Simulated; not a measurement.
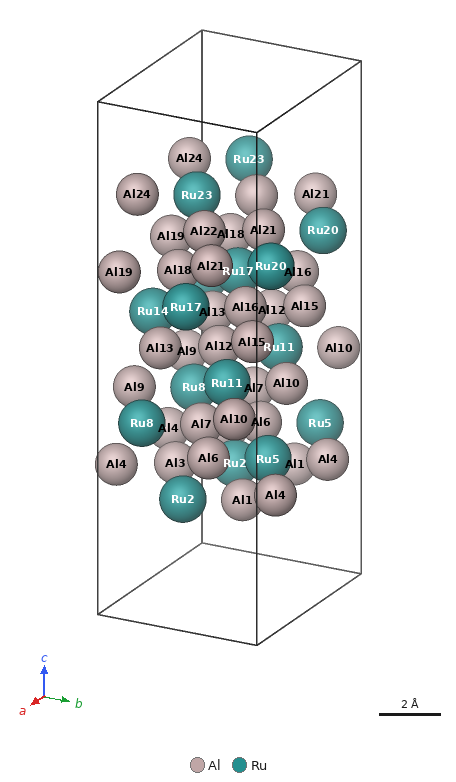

Figure 1. The input geometry (spheres-only view of the 2 × 1 repeat of the cell, with the vacuum cut short, seen slightly off an axis; atoms are numbered from 1 in the order of the input). An atom can appear more than once, as a periodic image.

# Geometry relaxation of Al2Ru (part 1 of 3)

System: Al2Ru (slab, 24 atoms in the cell).
Method: DFT PBE, scalar-relativistic, plane waves, PAW, no spin polarisation.

The structure derives from a Materials Project entry. It belongs to a series of runs on one base structure; here: (2 1 1) slab, atoms relaxed. Figures and captions count atoms from 1; the log counts them from 0 in places.

## The program's output
```
Engine: dft, x86_64-unknown-linux-gnu
Pseudopotentials: kind: paw
Pseudopotential: Al, paw, valence charge 3, recommended cutoff 420 eV (normal), Al.paw
Pseudopotential: Ru, paw, valence charge 16, recommended cutoff 420 eV (normal), Ru.paw
Functional definition: PBE
  parameter kappa = 0.804
  parameter beta = 0.06672455060314922
  exchange = pbe_x(kappa = kappa, mu = beta*pi^2/3)
  correlation = pbe_c(beta = beta)
Crystal: 24 atoms, lattice volume = 776.676 Å³
Basis set: ecut = 420 eV, 15097 PW (Γ), exchange–correlation on 64×90×360 points (8 copies of the dense FFT grid, shifted against one another)
Bands: 112, of which v1, the nominal top of the filled ones, is band 88 counted from 1 (87 counted from 0)
Symmetry: 1 space group operations
k-points: 26 of 48 (time reversal used)
Non-local potential: Al, projectors of the file, l = 0: 2, l = 1: 2, l = 2: 1
Non-local potential: Ru, projectors of the file, l = 0: 3, l = 1: 2, l = 2: 2, l = 3: 1
PAW form: soft (Blöchl's): semilocal exchange-correlation on the pseudo side does not see the compensation charge
PAW one-centre angular grid: Al, 110 points (default); XC on 64 Gauss nodes
PAW one-centre angular grid: Ru, 590 points (default); XC on 64 Gauss nodes
Initial density: superposition of atomic densities (neutral atoms: chi_scale 0, normalization atom), corrected by the library's trained network
Initial wavefunctions: pseudopotential atomic-orbital guess
Functional: x = pbe(κ = 0.804, μ = 0.2195149727645171), c = pbe(β = 0.06672455060314922)
SCF iter   1: F=—  HF=-55637.396327 eV  |F-HF|=—  |Δ(HF+E_count)|=         —  Δρ=4.52e-3  dr2=1.70e-1  ethr=1.77e-3  p=-0.000 e·Å  D=-1.64e-13 V/Å  ΔV_dip=0.00 eV  dr2_dipole=6.73e-8  V_vac-E_F(+/−)=4.38/4.38 eV  ⟨swp⟩=8.8  Hψ=14799  notcnv=0  defer=53
efield: sawtooth ramp at fractional position 0.9800 (placed from the atoms, in the widest stretch of the axis that holds none; the zero of the levels goes with the place), width 0.0400; the density the first Hamiltonian is built on has a dipole p = -0.000 e·Å; the dipole correction subtracts the counter field D = -1.64e-13 V/Å, which shifts the + side's vacuum level by +0.00 eV against the − side's; the planar-averaged density in the ramp window peaks in size at 1.9e-5 e/Å³
preconditioner: auto → LDOS  [metal: Δε(μ)=0.023 eV  Ē_g=5.664 eV  σ=0.100 eV  W_gap=0.13  n_scr=136 (ndim 8)  ℏωp=14.1 eV  f_vac=0.477  D(μ)=8.29/eV (n_scr^D=30)  β→1.0]
SCF iter   2: F=—  HF=-55637.391206 eV  |F-HF|=—  |Δ(HF+E_count)|=   5.12e-3  Δρ=3.31e-3  dr2=1.25e-1  ethr=9.63e-5  p=-0.000 e·Å  D=-7.69e-6 V/Å  ΔV_dip=0.00 eV  dr2_dipole=9.65e-8  V_vac-E_F(+/−)=4.26/4.26 eV  ⟨swp⟩=2.0  Hψ=5111  notcnv=0  defer=278
SCF iter   3: F=—  HF=-55637.381115 eV  |F-HF|=—  |Δ(HF+E_count)|=   1.01e-2  Δρ=1.46e-3  dr2=3.19e-2  ethr=7.10e-5  p=-0.000 e·Å  D=-4.00e-6 V/Å  ΔV_dip=0.00 eV  dr2_dipole=1.23e-7  V_vac-E_F(+/−)=4.29/4.29 eV  ⟨swp⟩=2.0  Hψ=3831  notcnv=0  defer=278
SCF iter   4: F=—  HF=-55637.378055 eV  |F-HF|=—  |Δ(HF+E_count)|=   3.06e-3  Δρ=4.62e-4  dr2=3.26e-3  ethr=1.81e-5  p=-0.000 e·Å  D=-1.63e-6 V/Å  ΔV_dip=0.00 eV  dr2_dipole=7.24e-8  V_vac-E_F(+/−)=4.28/4.28 eV  ⟨swp⟩=2.0  Hψ=3779  notcnv=0  defer=278
SCF iter   5: F=—  HF=-55637.377967 eV  |F-HF|=—  |Δ(HF+E_count)|=   8.87e-5  Δρ=1.80e-4  dr2=4.10e-4  ethr=1.85e-6  p=-0.000 e·Å  D=-5.76e-7 V/Å  ΔV_dip=0.00 eV  dr2_dipole=2.91e-8  V_vac-E_F(+/−)=4.27/4.27 eV  ⟨swp⟩=2.0  Hψ=4071  notcnv=0  defer=158
SCF iter   6: F=—  HF=-55637.378018 eV  |F-HF|=—  |Δ(HF+E_count)|=   5.15e-5  Δρ=6.40e-5  dr2=4.62e-5  ethr=2.33e-7  p=-0.000 e·Å  D=-2.05e-7 V/Å  ΔV_dip=0.00 eV  dr2_dipole=8.77e-9  V_vac-E_F(+/−)=4.27/4.27 eV  ⟨swp⟩=2.2  Hψ=4078  notcnv=0  defer=124
SCF iter   7: F=—  HF=-55637.378041 eV  |F-HF|=—  |Δ(HF+E_count)|=   2.33e-5  Δρ=3.29e-5  dr2=1.78e-5  ethr=5.68e-9  p=-0.000 e·Å  D=-1.66e-7 V/Å  ΔV_dip=0.00 eV  dr2_dipole=6.74e-10  V_vac-E_F(+/−)=4.27/4.27 eV  ⟨swp⟩=27.8  Hψ=34986  notcnv=0
iter 8 did not close the SCF: its close was put off until two iterations running show no level that it waits for move by more than its bar (scf_convergence_deferred on its scf_iter line)
SCF iter   8: F=-55637.378042 eV  HF=-55637.378042 eV  |F-HF|=2.79e-7  |Δ(HF+E_count)|=   8.21e-7  Δρ=8.37e-6  dr2=7.84e-7  ethr=5.68e-9  p=0.000 e·Å  D=2.39e-8 V/Å  ΔV_dip=-0.00 eV  dr2_dipole=8.99e-12  V_vac-E_F(+/−)=4.26/4.26 eV  ⟨swp⟩=16.6  Hψ=26842  notcnv=0
SCF iter   9: F=-55637.378043 eV  HF=-55637.378043 eV  |F-HF|=1.67e-7  |Δ(HF+E_count)|=   4.82e-7  Δρ=3.09e-6  dr2=1.12e-7  ethr=4.46e-10  p=0.000 e·Å  D=8.06e-8 V/Å  ΔV_dip=-0.00 eV  dr2_dipole=7.17e-13  V_vac-E_F(+/−)=4.26/4.26 eV  ⟨swp⟩=12.2  Hψ=23961  notcnv=0
SCF 1 converged in 9 iterations: F = -55637.378043 eV  dr2 = 1.12e-7
  greatest PAW one-centre occupation: 0.999 electrons in one spin orbital (limit 2), on the Ru atom at site 1 (counted from 0), in its partial waves of l = 0
relax step   1: F+E_penalty+E_count = -55637.37804287 eV  Δ(F+E_penalty+E_count) = +0.000e0 eV  max|allowed force component| = 1.037e0 eV/Å  Δτ_max = 0.0000 Å  (9 SCF iters, dr2 threshold 1.00e-5 eV, accepted)
Initial density: handed on by an earlier stage of this run
Initial wavefunctions: those handed on with the density
iter 1 solved again at ethr=3.29e-4 eV; its pass at ethr=3.10e-3 eV (dr2=5.79e-1 eV) is discarded
SCF iter   1: F=—  HF=-55637.723726 eV  |F-HF|=—  |Δ(HF+E_count)|=         —  Δρ=8.49e-3  dr2=5.74e-1  ethr=3.29e-4  p=0.000 e·Å  D=8.06e-8 V/Å  ΔV_dip=-0.00 eV  dr2_dipole=9.24e-9  V_vac-E_F(+/−)=4.37/4.37 eV  ⟨swp⟩=2.0  Hψ=10363  notcnv=0  defer=395
efield: sawtooth ramp at fractional position 0.9800 (handed on by an earlier solve), width 0.0400; the density the first Hamiltonian is built on has a dipole p = 0.000 e·Å; the dipole correction subtracts the counter field D = 8.06e-8 V/Å, which shifts the + side's vacuum level by -0.00 eV against the − side's; the planar-averaged density in the ramp window peaks in size at 3.3e-7 e/Å³
preconditioner: auto → LDOS  [metal: Δε(μ)=0.007 eV  Ē_g=5.752 eV  σ=0.100 eV  W_gap=0.04  n_scr=136 (ndim 8)  ℏωp=14.1 eV  f_vac=0.484  D(μ)=10.03/eV (n_scr^D=46)  β→1.0]
SCF iter   2: F=—  HF=-55637.674194 eV  |F-HF|=—  |Δ(HF+E_count)|=   4.95e-2  Δρ=3.90e-3  dr2=1.94e-1  ethr=3.26e-4  p=0.000 e·Å  D=2.82e-6 V/Å  ΔV_dip=-0.00 eV  dr2_dipole=2.51e-8  V_vac-E_F(+/−)=4.22/4.22 eV  ⟨swp⟩=2.2  Hψ=4270  notcnv=0  defer=395
SCF iter   3: F=—  HF=-55637.646190 eV  |F-HF|=—  |Δ(HF+E_count)|=   2.80e-2  Δρ=1.81e-3  dr2=5.45e-2  ethr=1.10e-4  p=0.000 e·Å  D=6.52e-7 V/Å  ΔV_dip=-0.00 eV  dr2_dipole=1.16e-7  V_vac-E_F(+/−)=4.26/4.26 eV  ⟨swp⟩=2.7  Hψ=4860  notcnv=0  defer=395
SCF iter   4: F=—  HF=-55637.638483 eV  |F-HF|=—  |Δ(HF+E_count)|=   7.71e-3  Δρ=4.23e-4  dr2=2.88e-3  ethr=3.10e-5  p=0.000 e·Å  D=3.30e-6 V/Å  ΔV_dip=-0.00 eV  dr2_dipole=1.14e-9  V_vac-E_F(+/−)=4.25/4.25 eV  ⟨swp⟩=2.2  Hψ=4434  notcnv=0  defer=404
SCF iter   5: F=—  HF=-55637.638392 eV  |F-HF|=—  |Δ(HF+E_count)|=   9.14e-5  Δρ=2.06e-4  dr2=5.69e-4  ethr=1.64e-6  p=0.000 e·Å  D=1.76e-6 V/Å  ΔV_dip=-0.00 eV  dr2_dipole=1.69e-9  V_vac-E_F(+/−)=4.25/4.25 eV  ⟨swp⟩=2.5  Hψ=4408  notcnv=0  defer=404
SCF iter   6: F=-55637.638411 eV  HF=-55637.638398 eV  |F-HF|=1.28e-5  |Δ(HF+E_count)|=   6.47e-6  Δρ=6.67e-5  dr2=5.24e-5  ethr=3.82e-8  p=0.000 e·Å  D=1.19e-6 V/Å  ΔV_dip=-0.00 eV  dr2_dipole=3.18e-12  V_vac-E_F(+/−)=4.24/4.24 eV  ⟨swp⟩=26.2  Hψ=35542  notcnv=0
SCF 2 converged in 6 iterations: F = -55637.638411 eV  dr2 = 5.24e-5
  greatest PAW one-centre occupation: 0.999 electrons in one spin orbital (limit 2), on the Ru atom at site 22 (counted from 0), in its partial waves of l = 0
relax step   2: F+E_penalty+E_count = -55637.63841126 eV  Δ(F+E_penalty+E_count) = -2.604e-1 eV  max|allowed force component| = 6.053e-1 eV/Å  Δτ_max = 0.1608 Å  (6 SCF iters, dr2 threshold 6.72e-5 eV, accepted)
SCF iter   1: F=—  HF=-55637.715001 eV  |F-HF|=—  |Δ(HF+E_count)|=         —  Δρ=3.32e-3  dr2=7.49e-2  ethr=2.75e-4  p=0.000 e·Å  D=1.19e-6 V/Å  ΔV_dip=-0.00 eV  dr2_dipole=1.36e-8  V_vac-E_F(+/−)=4.24/4.24 eV  ⟨swp⟩=2.0  Hψ=5185  notcnv=0  defer=414
efield: sawtooth ramp at fractional position 0.9800 (handed on by an earlier solve), width 0.0400; the density the first Hamiltonian is built on has a dipole p = 0.000 e·Å; the dipole correction subtracts the counter field D = 1.19e-6 V/Å, which shifts the + side's vacuum level by -0.00 eV against the − side's; the planar-averaged density in the ramp window peaks in size at 4.6e-7 e/Å³
preconditioner: auto → LDOS  [metal: Δε(μ)=0.011 eV  Ē_g=5.712 eV  σ=0.100 eV  W_gap=0.06  n_scr=136 (ndim 8)  ℏωp=14.1 eV  f_vac=0.483  D(μ)=9.77/eV (n_scr^D=46)  β→1.0]
SCF iter   2: F=—  HF=-55637.709375 eV  |F-HF|=—  |Δ(HF+E_count)|=   5.63e-3  Δρ=1.34e-3  dr2=3.67e-2  ethr=4.26e-5  p=-0.000 e·Å  D=-2.16e-7 V/Å  ΔV_dip=0.00 eV  dr2_dipole=1.97e-10  V_vac-E_F(+/−)=4.27/4.27 eV  ⟨swp⟩=3.0  Hψ=6686  notcnv=0  defer=408
SCF iter   3: F=—  HF=-55637.704564 eV  |F-HF|=—  |Δ(HF+E_count)|=   4.81e-3  Δρ=7.39e-4  dr2=9.89e-3  ethr=2.09e-5  p=0.000 e·Å  D=1.46e-7 V/Å  ΔV_dip=-0.00 eV  dr2_dipole=3.65e-10  V_vac-E_F(+/−)=4.26/4.26 eV  ⟨swp⟩=2.1  Hψ=4018  notcnv=0  defer=408
SCF iter   4: F=—  HF=-55637.702905 eV  |F-HF|=—  |Δ(HF+E_count)|=   1.66e-3  Δρ=1.46e-4  dr2=3.96e-4  ethr=5.62e-6  p=0.000 e·Å  D=1.13e-7 V/Å  ΔV_dip=-0.00 eV  dr2_dipole=6.80e-9  V_vac-E_F(+/−)=4.26/4.26 eV  ⟨swp⟩=2.1  Hψ=3774  notcnv=0  defer=408
SCF iter   5: F=—  HF=-55637.702867 eV  |F-HF|=—  |Δ(HF+E_count)|=   3.80e-5  Δρ=8.87e-5  dr2=1.06e-4  ethr=2.25e-7  p=0.000 e·Å  D=2.89e-7 V/Å  ΔV_dip=-0.00 eV  dr2_dipole=5.28e-10  V_vac-E_F(+/−)=4.26/4.26 eV  ⟨swp⟩=3.0  Hψ=5940  notcnv=0  defer=408
SCF iter   6: F=-55637.702868 eV  HF=-55637.702865 eV  |F-HF|=2.21e-6  |Δ(HF+E_count)|=   1.86e-6  Δρ=2.56e-5  dr2=7.83e-6  ethr=1.30e-8  p=0.000 e·Å  D=2.01e-7 V/Å  ΔV_dip=-0.00 eV  dr2_dipole=1.83e-13  V_vac-E_F(+/−)=4.26/4.26 eV  ⟨swp⟩=24.0  Hψ=33506  notcnv=0
SCF 3 converged in 6 iterations: F = -55637.702868 eV  dr2 = 7.83e-6
relax step   3: F+E_penalty+E_count = -55637.70286752 eV  Δ(F+E_penalty+E_count) = -6.446e-2 eV  max|allowed force component| = 1.096e-1 eV/Å  Δτ_max = 0.0527 Å  (6 SCF iters, dr2 threshold 2.29e-5 eV, accepted)
SCF iter   1: F=—  HF=-55637.709603 eV  |F-HF|=—  |Δ(HF+E_count)|=         —  Δρ=6.60e-4  dr2=3.45e-3  ethr=4.86e-5  p=0.000 e·Å  D=2.01e-7 V/Å  ΔV_dip=-0.00 eV  dr2_dipole=1.08e-8  V_vac-E_F(+/−)=4.26/4.26 eV  ⟨swp⟩=2.0  Hψ=5180  notcnv=0  defer=412
efield: sawtooth ramp at fractional position 0.9800 (handed on by an earlier solve), width 0.0400; the density the first Hamiltonian is built on has a dipole p = 0.000 e·Å; the dipole correction subtracts the counter field D = 2.01e-7 V/Å, which shifts the + side's vacuum level by -0.00 eV against the − side's; the planar-averaged density in the ramp window peaks in size at 3.9e-7 e/Å³
preconditioner: auto → LDOS  [metal: Δε(μ)=0.028 eV  Ē_g=5.713 eV  σ=0.100 eV  W_gap=0.16  n_scr=136 (ndim 8)  ℏωp=14.1 eV  f_vac=0.483  D(μ)=9.77/eV (n_scr^D=46)  β→1.0]
SCF iter   2: F=—  HF=-55637.709185 eV  |F-HF|=—  |Δ(HF+E_count)|=   4.18e-4  Δρ=3.15e-4  dr2=1.58e-3  ethr=1.96e-6  p=0.000 e·Å  D=5.35e-7 V/Å  ΔV_dip=-0.00 eV  dr2_dipole=1.85e-10  V_vac-E_F(+/−)=4.26/4.26 eV  ⟨swp⟩=3.9  Hψ=7100  notcnv=0  defer=412
SCF iter   3: F=—  HF=-55637.708928 eV  |F-HF|=—  |Δ(HF+E_count)|=   2.57e-4  Δρ=1.18e-4  dr2=2.28e-4  ethr=8.95e-7  p=-0.000 e·Å  D=-4.13e-8 V/Å  ΔV_dip=0.00 eV  dr2_dipole=1.58e-10  V_vac-E_F(+/−)=4.26/4.26 eV  ⟨swp⟩=2.1  Hψ=4325  notcnv=0  defer=412
SCF iter   4: F=—  HF=-55637.708818 eV  |F-HF|=—  |Δ(HF+E_count)|=   1.09e-4  Δρ=3.98e-5  dr2=2.15e-5  ethr=1.29e-7  p=-0.000 e·Å  D=-1.01e-8 V/Å  ΔV_dip=0.00 eV  dr2_dipole=1.23e-8  V_vac-E_F(+/−)=4.26/4.26 eV  ⟨swp⟩=2.0  Hψ=3872  notcnv=0  defer=412
SCF iter   5: F=—  HF=-55637.708816 eV  |F-HF|=—  |Δ(HF+E_count)|=   2.41e-6  Δρ=1.19e-5  dr2=1.67e-6  ethr=1.22e-8  p=0.000 e·Å  D=1.94e-8 V/Å  ΔV_dip=-0.00 eV  dr2_dipole=3.28e-9  V_vac-E_F(+/−)=4.26/4.26 eV  ⟨swp⟩=3.2  Hψ=5869  notcnv=0  defer=412
SCF iter   6: F=-55637.708817 eV  HF=-55637.708817 eV  |F-HF|=3.25e-7  |Δ(HF+E_count)|=   1.05e-6  Δρ=5.33e-6  dr2=3.41e-7  ethr=4.26e-10  p=0.000 e·Å  D=3.20e-8 V/Å  ΔV_dip=-0.00 eV  dr2_dipole=3.46e-11  V_vac-E_F(+/−)=4.26/4.26 eV  ⟨swp⟩=20.5  Hψ=27250  notcnv=0
SCF 4 converged in 6 iterations: F = -55637.708817 eV  dr2 = 3.41e-7
relax step   4: F+E_penalty+E_count = -55637.70881746 eV  Δ(F+E_penalty+E_count) = -5.950e-3 eV  max|allowed force component| = 4.759e-2 eV/Å  Δτ_max = 0.0133 Å  (6 SCF iters, dr2 threshold 7.50e-7 eV, accepted)
SCF iter   1: F=—  HF=-55637.712474 eV  |F-HF|=—  |Δ(HF+E_count)|=         —  Δρ=8.03e-4  dr2=4.50e-3  ethr=3.40e-5  p=0.000 e·Å  D=3.20e-8 V/Å  ΔV_dip=-0.00 eV  dr2_dipole=1.14e-8  V_vac-E_F(+/−)=4.27/4.27 eV  ⟨swp⟩=2.0  Hψ=5226  notcnv=0  defer=409
efield: sawtooth ramp at fractional position 0.9800 (handed on by an earlier solve), width 0.0400; the density the first Hamiltonian is built on has a dipole p = 0.000 e·Å; the dipole correction subtracts the counter field D = 3.20e-8 V/Å, which shifts the + side's vacuum level by -0.00 eV against the − side's; the planar-averaged density in the ramp window peaks in size at 3.3e-7 e/Å³
preconditioner: auto → LDOS  [metal: Δε(μ)=0.031 eV  Ē_g=5.713 eV  σ=0.100 eV  W_gap=0.17  n_scr=136 (ndim 8)  ℏωp=14.1 eV  f_vac=0.483  D(μ)=9.94/eV (n_scr^D=46)  β→1.0]
SCF iter   2: F=—  HF=-55637.711696 eV  |F-HF|=—  |Δ(HF+E_count)|=   7.78e-4  Δρ=3.64e-4  dr2=2.06e-3  ethr=2.56e-6  p=0.000 e·Å  D=3.80e-7 V/Å  ΔV_dip=-0.00 eV  dr2_dipole=1.59e-9  V_vac-E_F(+/−)=4.27/4.27 eV  ⟨swp⟩=3.0  Hψ=5643  notcnv=0  defer=409
SCF iter   3: F=—  HF=-55637.711358 eV  |F-HF|=—  |Δ(HF+E_count)|=   3.39e-4  Δρ=1.34e-4  dr2=3.38e-4  ethr=1.17e-6  p=0.000 e·Å  D=2.00e-7 V/Å  ΔV_dip=-0.00 eV  dr2_dipole=2.30e-9  V_vac-E_F(+/−)=4.26/4.26 eV  ⟨swp⟩=2.0  Hψ=4122  notcnv=0  defer=409
SCF iter   4: F=—  HF=-55637.711298 eV  |F-HF|=—  |Δ(HF+E_count)|=   6.01e-5  Δρ=3.52e-5  dr2=1.86e-5  ethr=1.92e-7  p=0.000 e·Å  D=8.40e-8 V/Å  ΔV_dip=-0.00 eV  dr2_dipole=2.81e-10  V_vac-E_F(+/−)=4.26/4.26 eV  ⟨swp⟩=3.4  Hψ=5837  notcnv=0  defer=409
SCF iter   5: F=—  HF=-55637.711206 eV  |F-HF|=—  |Δ(HF+E_count)|=   9.16e-5  Δρ=1.58e-5  dr2=3.29e-6  ethr=1.06e-8  p=0.000 e·Å  D=1.23e-7 V/Å  ΔV_dip=-0.00 eV  dr2_dipole=9.86e-9  V_vac-E_F(+/−)=4.26/4.26 eV  ⟨swp⟩=2.2  Hψ=3979  notcnv=0  defer=409
SCF iter   6: F=—  HF=-55637.711207 eV  |F-HF|=—  |Δ(HF+E_count)|=   6.58e-7  Δρ=5.68e-6  dr2=3.66e-7  ethr=1.87e-9  p=0.000 e·Å  D=1.39e-7 V/Å  ΔV_dip=-0.00 eV  dr2_dipole=1.90e-9  V_vac-E_F(+/−)=4.26/4.26 eV  ⟨swp⟩=2.5  Hψ=3972  notcnv=0  defer=409
SCF iter   7: F=—  HF=-55637.711207 eV  |F-HF|=—  |Δ(HF+E_count)|=   3.80e-7  Δρ=3.56e-6  dr2=1.69e-7  ethr=5.68e-11  p=0.000 e·Å  D=1.37e-7 V/Å  ΔV_dip=-0.00 eV  dr2_dipole=7.99e-11  V_vac-E_F(+/−)=4.26/4.26 eV  ⟨swp⟩=20.7  Hψ=27438  notcnv=0
SCF iter   8: F=-55637.711207 eV  HF=-55637.711207 eV  |F-HF|=1.15e-8  |Δ(HF+E_count)|=   3.87e-8  Δρ=8.34e-7  dr2=8.34e-9  ethr=5.68e-11  p=0.000 e·Å  D=7.32e-8 V/Å  ΔV_dip=-0.00 eV  dr2_dipole=1.75e-10  V_vac-E_F(+/−)=4.26/4.26 eV  ⟨swp⟩=12.0  Hψ=20983  notcnv=0
SCF 5 converged in 8 iterations: F = -55637.711207 eV  dr2 = 8.34e-9
relax step   5: F+E_penalty+E_count = -55637.71120704 eV  Δ(F+E_penalty+E_count) = -2.390e-3 eV  max|allowed force component| = 1.325e-2 eV/Å  Δτ_max = 0.0221 Å  (8 SCF iters, accepted)
```

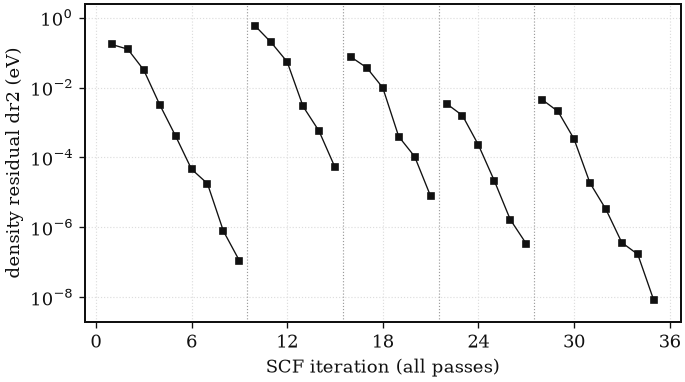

Figure 2. Convergence of the self-consistent field: density residual dr2 against the SCF iteration. The dotted lines part the SCF passes of the relaxation: geometry steps, rejected trials and re-solves on a re-selected basis. The 5 passes take 6 to 9 iterations each, 35 in all.

Cost: the PBE relaxation behind this (24 atoms in its input) needed 16 min (wall time) on 2 threads of AMD EPYC 7R43 (Zen 3), with a peak memory of 2.4 GiB. Launch command: `dft run input.yaml --threads 2 --pin off --max-ram 5120MiB --backend cpu --events-out ev --progress --plain --runs-dir out`. The host was shared, and the program was a development build.
